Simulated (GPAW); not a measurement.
# TaN (Fm-3m) in GPAW: equation of state

Aim: energy against volume of TaN in PBE, for its equilibrium volume and stiffness.

Program: GPAW 26.7.0. These are calculated values, not measurements. Logs are shortened: lines on timing, memory, paths and dates and some standing lists are left out, and cuts for length are marked. The log counts tension as positive stress, the text compression.

## Step 1: The structure

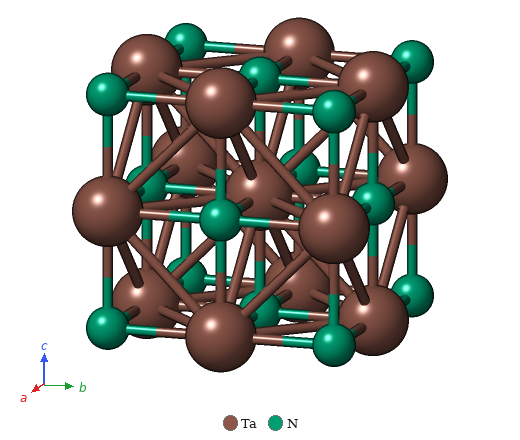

The structure, seen slightly off an axis (tantalum brown, nitrogen teal).

The cell comes from a database or a generator and needn't be the stable form of this composition.

## Step 2: Equation of state, PBE

run.py

```python
from ase import Atoms
from ase.eos import EquationOfState
from ase.io import Trajectory
from ase.units import GPa
from gpaw import GPAW, PW

atoms = Atoms(['Ta', 'N'],
              cell=[[0.0, 2.211323, 2.211323],
                    [2.211323, 0.0, 2.211323],
                    [2.211323, 2.211323, 0.0]],
              scaled_positions=[[0.5, 0.5, 0.5],
                                [0.0, 0.0, 0.0]],
              pbc=True)

traj = Trajectory('eos.traj', 'w')
volumes, energies = [], []
for x in [0.94, 0.96, 0.98, 1.0, 1.02, 1.04, 1.06]:
    a = atoms.copy()
    a.set_cell(atoms.cell * x**(1 / 3), scale_atoms=True)
    calc = GPAW(mode=PW(800),
                xc='PBE',
                kpts={'size': (10, 10, 10), 'gamma': True},
                occupations={'name': 'fermi-dirac', 'width': 0.05},
                nbands=19,
                convergence={'density': 1e-05, 'energy': 1e-05},
                maxiter=150,
                txt=f'eos-{x:.2f}.txt')
    a.calc = calc
    energies.append(a.get_potential_energy(force_consistent=True))
    volumes.append(a.get_volume())
    p = -a.get_stress()[:3].mean() / GPa
    calc.write(f'eos-{x:.2f}.gpw')
    traj.write(a)
    print(f'{x:.2f} {volumes[-1]:10.4f} A^3 {energies[-1]:14.6f} eV {p:9.3f} GPa', flush=True)

v0, e0, B = EquationOfState(volumes, energies, eos='birchmurnaghan').fit()
print(f'V0 = {v0:.4f} A^3, E0 = {e0:.6f} eV, B0 = {B / GPa:.2f} GPa')
```

Potentials or basis: GPAW PAW data sets (gpaw-data 1.2.1), pw.

Launch:

```
OMP_NUM_THREADS=1 python run.py
```

Log:

```text
__  _  _
 | _ |_)|_||  |
 |__||  | ||/\| - 26.7.0

Input parameters:
  mode=PW(ecut=800.0),
  convergence={'density': 1e-05, 'energy': 1e-05},
  kpts=MonkhorstPack(size=(10, 10, 10), gamma=True),
  maxiter=150,
  nbands=19,
  occupations=Occupations(name='fermi-dirac', width=0.05),
  xc=XC(name='PBE')

Diagonalizing LCAO Hamiltonian
Converting LCAO to pw mode

              Ta

       N

Atoms  # Å, Bohr magnetons
|   | symbol |        x |        y |        z |    initial magnetic moments |
|---|--------|----------|----------|----------|-----------------------------|
| 0 |     Ta | 2.166181 | 2.166181 | 2.166181 | ( 0.0000,  0.0000,  0.0000) |
| 1 |      N | 0.000000 | 0.000000 | 0.000000 | ( 0.0000,  0.0000,  0.0000) |

Unit cell  # Å
| periodic |        x |        y |        z |  lengths |    angles |
|----------|----------|----------|----------|----------|-----------|
|      yes | 0.000000 | 2.166181 | 2.166181 | 3.063443 | 60.000000 |
|      yes | 2.166181 | 0.000000 | 2.166181 | 3.063443 | 60.000000 |
|      yes | 2.166181 | 2.166181 | 0.000000 | 3.063443 | 60.000000 |

Number of symmetries: 48
Symmetry operations  # r_c * U_cc + t_c -> r_c
|    | kind |            matrix            |
|----|------|------------------------------|
|  0 |  σ   |  1, 0, 0,  1, 0,-1,  1,-1, 0 |
|  1 |  C2  |  1, 0, 0,  1,-1, 0,  1, 0,-1 |
|  2 |  E   |  1, 0, 0,  0, 1, 0,  0, 0, 1 |
|  3 |  σ   |  1, 0, 0,  0, 0, 1,  0, 1, 0 |
|  4 |  C4  |  1, 0,-1,  1, 0, 0,  1,-1, 0 |
|  5 |  S6  |  1, 0,-1,  1,-1, 0,  1, 0, 0 |
|  6 |  σ   |  1, 0,-1,  0, 1,-1,  0, 0,-1 |
|  7 |  C3  |  1, 0,-1,  0, 0,-1,  0, 1,-1 |
|  8 |  S6  |  1,-1, 0,  1, 0, 0,  1, 0,-1 |
|  9 |  C4  |  1,-1, 0,  1, 0,-1,  1, 0, 0 |
| 10 |  C3  |  1,-1, 0,  0,-1, 1,  0,-1, 0 |
| 11 |  σ   |  1,-1, 0,  0,-1, 0,  0,-1, 1 |
| 12 |  σ   |  0, 1, 0,  1, 0, 0,  0, 0, 1 |
| 13 |  C4  |  0, 1, 0,  0, 1,-1, -1, 1, 0 |
| 14 |  C3  |  0, 1, 0,  0, 0, 1,  1, 0, 0 |
| 15 |  S6  |  0, 1, 0, -1, 1, 0,  0, 1,-1 |
| 16 |  C2  |  0, 1,-1,  1, 0,-1,  0, 0,-1 |
| 17 |  σ   |  0, 1,-1,  0, 1, 0, -1, 1, 0 |
| 18 |  S4  |  0, 1,-1,  0, 0,-1,  1, 0,-1 |
| 19 |  C4  |  0, 1,-1, -1, 1, 0,  0, 1, 0 |
| 20 |  C3  |  0, 0, 1,  1, 0, 0,  0, 1, 0 |
| 21 |  σ   |  0, 0, 1,  0, 1, 0,  1, 0, 0 |
| 22 |  S6  |  0, 0, 1,  0,-1, 1, -1, 0, 1 |
| 23 |  C4  |  0, 0, 1, -1, 0, 1,  0,-1, 1 |
| 24 |  S4  |  0, 0,-1,  1, 0,-1,  0, 1,-1 |
| 25 |  C3  |  0, 0,-1,  0, 1,-1,  1, 0,-1 |
| 26 |  C2  |  0, 0,-1,  0,-1, 0, -1, 0, 0 |
| 27 |  S6  |  0, 0,-1, -1, 0, 0,  0,-1, 0 |
| 28 |  S4  |  0,-1, 1,  1,-1, 0,  0,-1, 0 |
| 29 |  C4  |  0,-1, 1,  0, 0, 1, -1, 0, 1 |
| 30 |  C2  |  0,-1, 1,  0,-1, 0,  1,-1, 0 |
| 31 |  σ   |  0,-1, 1, -1, 0, 1,  0, 0, 1 |
| 32 |  C3  |  0,-1, 0,  1,-1, 0,  0,-1, 1 |
| 33 |  S6  |  0,-1, 0,  0, 0,-1, -1, 0, 0 |
| 34 |  S4  |  0,-1, 0,  0,-1, 1,  1,-1, 0 |
| 35 |  C2  |  0,-1, 0, -1, 0, 0,  0, 0,-1 |
| 36 |  C2  | -1, 1, 0,  0, 1, 0,  0, 1,-1 |
| 37 |  S6  | -1, 1, 0,  0, 1,-1,  0, 1, 0 |
| 38 |  S4  | -1, 1, 0, -1, 0, 1, -1, 0, 0 |
| 39 |  C3  | -1, 1, 0, -1, 0, 0, -1, 0, 1 |
| 40 |  S6  | -1, 0, 1,  0, 0, 1,  0,-1, 1 |
| 41 |  C2  | -1, 0, 1,  0,-1, 1,  0, 0, 1 |
| 42 |  C3  | -1, 0, 1, -1, 1, 0, -1, 0, 0 |
| 43 |  S4  | -1, 0, 1, -1, 0, 0, -1, 1, 0 |
| 44 |  C2  | -1, 0, 0,  0, 0,-1,  0,-1, 0 |
| 45 |  i   | -1, 0, 0,  0,-1, 0,  0, 0,-1 |
| 46 |  σ   | -1, 0, 0, -1, 1, 0, -1, 0, 1 |
| 47 |  C2  | -1, 0, 0, -1, 0, 1, -1, 1, 0 |

BZ-sampling:
  Number of BZ points: 1000
  Number of IBZ points: 47

  Monkhorst-Pack size: [10, 10, 10]
  Monkhorst-Pack shift: [0.05, 0.05, 0.05]

K-points  # in reciprocal-cell coordinates
|     |                                coordinates |     weight |
|-----|--------------------------------------------|------------|
|   0 | (  0.00000000,   0.00000000,   0.00000000) | 0.00100000 |
|   1 | (  0.10000000,   0.10000000,   0.00000000) | 0.00600000 |
|   2 | (  0.10000000,   0.10000000,   0.10000000) | 0.00800000 |
|   3 | (  0.20000000,   0.10000000,   0.10000000) | 0.01200000 |
|   4 | (  0.20000000,   0.20000000,   0.00000000) | 0.00600000 |
|   5 | (  0.20000000,   0.20000000,   0.10000000) | 0.02400000 |
|   6 | (  0.20000000,   0.20000000,   0.20000000) | 0.00800000 |
|   7 | (  0.30000000,   0.20000000,   0.10000000) | 0.02400000 |
|   8 | (  0.30000000,   0.20000000,   0.20000000) | 0.02400000 |
|   9 | (  0.30000000,   0.30000000,   0.00000000) | 0.00600000 |
| ... |                                            |            |
|  46 | (  0.50000000,   0.50000000,   0.50000000) | 0.00400000 |

Plane wave coefficients: 1056
Cutoff: 800.0 eV

Spin-components: 1 (collinear spins)
Bands:           19
Projectors:      11
Spin-degeneracy: 2
Datatype:        complex128

Parallelization:
  kpt:    1
  domain: 1
  band:   1

Density:
  Valence electrons: 18.0
  Components: 1
  Grid points: [20 20 20]
  Charge: 0.0  # |e|

Potential:
  Grid points: [20 20 20]

species:
  Ta:
    name:    Tantalum
    Z:       73.0
    valence: 13
    core:    60
    charge:  0.0  # [|e|]
    compensation charges:
      type: gauss
      rc: 0.42  # [Å]
      lmax: 2
    cutoffs:
      filter: 2.36  # [Å]
      core: 3.45  # [Å]
    projectors
    | kind |    occ | energy [eV] | rcut [Å] |
    |------|--------|-------------|----------|
    |   5s |  2.000 |     -72.790 |    1.365 |
    |   6s |  2.000 |      -5.429 |    1.365 |
    |   5p |  6.000 |     -39.427 |    1.349 |
    |   6p |  0.000 |      -1.396 |    1.349 |
    |   5d |  3.000 |      -3.603 |    1.307 |
    |    d |        |      23.609 |    1.307 |

    Using partial waves for Ta as LCAO basis

  N:
    name:    Nitrogen
    Z:       7.0
    valence: 5
    core:    2
    charge:  0.0  # [|e|]
    compensation charges:
      type: gauss
      rc: 0.18  # [Å]
      lmax: 2
    cutoffs:
      filter: 1.11  # [Å]
      core: 0.96  # [Å]
    projectors
    | kind |    occ | energy [eV] | rcut [Å] |
    |------|--------|-------------|----------|
    |   2s |  2.000 |     -18.583 |    0.603 |
    |   2p |  3.000 |      -7.089 |    0.529 |
    |    s |        |       8.629 |    0.603 |
    |    p |        |      20.123 |    0.529 |
    |    d |        |       0.000 |    0.577 |

    Using partial waves for N as LCAO basis

Reference energy: -425654.162905  # eV

eigensolver:
  PPCG
  Converge bands: occupied
  niter=2

density mixing:
  MSR1-Mixer
  Pratt-step length: 0.05
  Maximum mixing coefficient: 0.75
  Old densities: 10
  SVD Regularization: 0.005
  Good broyden scale: 1.0
  Trust region scale: 1.0
  Backstep threshold: 4.0
  History deletion threshold: 6.0
  Fourier metric: weight=20.0, sigma=0.015

occupation numbers:
  Fermi-Dirac:
    width: 0.0500  # eV

poisson solver:
  ecut: 6400.0  # eV

xc functional:
  name: PBE with 2 nearest neighbor stencil

convergence criteria:
- Maximum integral of absolute [dens]ity change: 1e-05 electrons / valence electron
- Maximum [total energy] change in last 3 cyles: 1e-05 eV / valence electron
- Maximum integral of absolute [eigenst]ate change: 4e-08 eV^2 / valence electron
maximum number of iterations: 150

SCF iterations
|iter     | |      energy | eigst |  dens |
|---------|-|-------------|-------|-------|
|iter:   1| |  -21.662696 | +0.28 |       |
|iter:   2| |  -21.141533 | -2.44 | -0.95 |
|iter:   3| |  -19.900408 | -1.52 | -1.02 |
|iter:   4| |  -19.909907 | -3.27 | -1.73 |
|iter:   5| |  -19.918181 | -3.54 | -1.95 |
|iter:   6| |  -19.918150 | -5.47 | -3.03 |
|iter:   7| |  -19.918155c| -7.08 | -3.71 |
|iter:   8| |  -19.918156c| -7.59c| -4.21 |
|iter:   9| |  -19.918156c| -8.87c| -5.28c|

Converged in 9 steps
Energy contributions relative to reference atoms: (reference = -425654.162905)

Energy contributions:
  Kinetic:          27.666635
  Coulomb:         -26.379630
  Zero:             -0.048096
  External:          0.000000
  Xc:              -21.154359
  Entropy:          -0.005414
  Spinorbit:         0.000000
  ----------------------------
  Free energy:     -19.920863
  Extrapolated:    -19.918156

dipole moment: (-10.743262, -10.743262, -10.743262)  # |e|*Ang

Fermi level: 16.368
Eigenvalues  # (at kpt = [0.000, 0.000, 0.000])
| band index |      eig [eV] | occ [0-2] |
|------------|---------------|-----------|
|          0 |       -52.953 |     2.000 |
|        ... |               |           |
|          3 |       -19.381 |     2.000 |
|          4 |        -2.820 |     2.000 |
|          5 |        12.393 |     2.000 |
|          6 |        12.393 |     2.000 |
|          7 |        12.393 |     2.000 |
|          8 |        14.121 |     2.000 |
[... 8 lines left out ...]
|         17 |        41.256 |     0.000 |
|         18 |        43.807 |     0.000 |

No gap
No difference between direct/indirect transitions

Stress tensor  # eV/Ang^3
|         x |         y |         z |
|-----------|-----------|-----------|
| -0.134985 |  0.000000 |  0.000000 |
|  0.000000 | -0.134985 |  0.000000 |
|  0.000000 |  0.000000 | -0.134985 |

# Writing to eos-0.94.gpw (mode='')
```

stdout:

```text
0.94    20.3289 A^3     -19.920863 eV    21.627 GPa
0.96    20.7615 A^3     -19.969385 eV    13.042 GPa
0.98    21.1940 A^3     -19.995693 eV     5.344 GPa
1.00    21.6265 A^3     -20.002335 eV    -1.557 GPa
1.02    22.0590 A^3     -19.991436 eV    -7.736 GPa
1.04    22.4916 A^3     -19.964441 eV   -13.280 GPa
1.06    22.9241 A^3     -19.923344 eV   -18.242 GPa
V0 = 21.5656 A^3, E0 = -20.002568 eV, B0 = 331.51 GPa
```

eos-0.98.txt:

```text
SCF iterations
|iter     | |      energy | eigst |  dens |
|---------|-|-------------|-------|-------|
|iter:   1| |  -21.710135 | +0.25 |       |
|iter:   2| |  -21.189084 | -2.45 | -0.95 |
|iter:   3| |  -19.977675 | -1.54 | -1.02 |
|iter:   4| |  -19.985242 | -3.23 | -1.71 |
|iter:   5| |  -19.992856 | -3.46 | -1.92 |
[... 32 lines left out ...]
|          7 |        11.780 |     2.000 |
|          8 |        13.507 |     2.000 |
[... 8 lines left out ...]
|         17 |        39.698 |     0.000 |
|         18 |        42.179 |     0.000 |

No gap
No difference between direct/indirect transitions

Stress tensor  # eV/Ang^3
|         x |         y |         z |
|-----------|-----------|-----------|
| -0.033357 | -0.000000 |  0.000000 |
| -0.000000 | -0.033357 |  0.000000 |
|  0.000000 |  0.000000 | -0.033357 |

# Writing to eos-0.98.gpw (mode='')
```

It took 2.5 min on 1 thread of Intel Xeon Platinum 8488C (Sapphire Rapids), shared host; peak memory 0.24 GiB.

What came out:

| Item | Value |
| --- | --- |
| Equilibrium volume | 10.78 Å³/atom |
| Bulk modulus | 332 GPa |
| Pressure derivative of the bulk modulus | 4.5 |

Energy against volume, from the lowest point:
| volume (Å³/atom) | energy (meV/atom) |
| --- | --- |
| 10.164 | 40.74 |
| 10.381 | 16.48 |
| 10.597 | 3.32 |
| 10.813 | 0.00 |
| 11.030 | 5.45 |
| 11.246 | 18.95 |
| 11.462 | 39.50 |

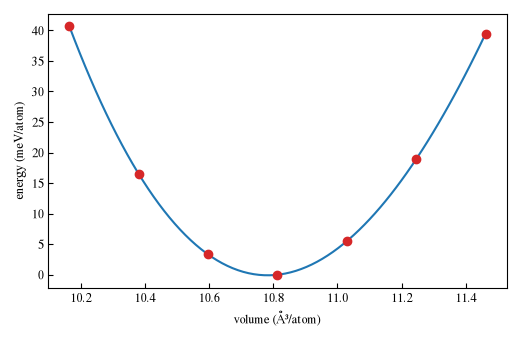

Energy against volume with the fitted curve.
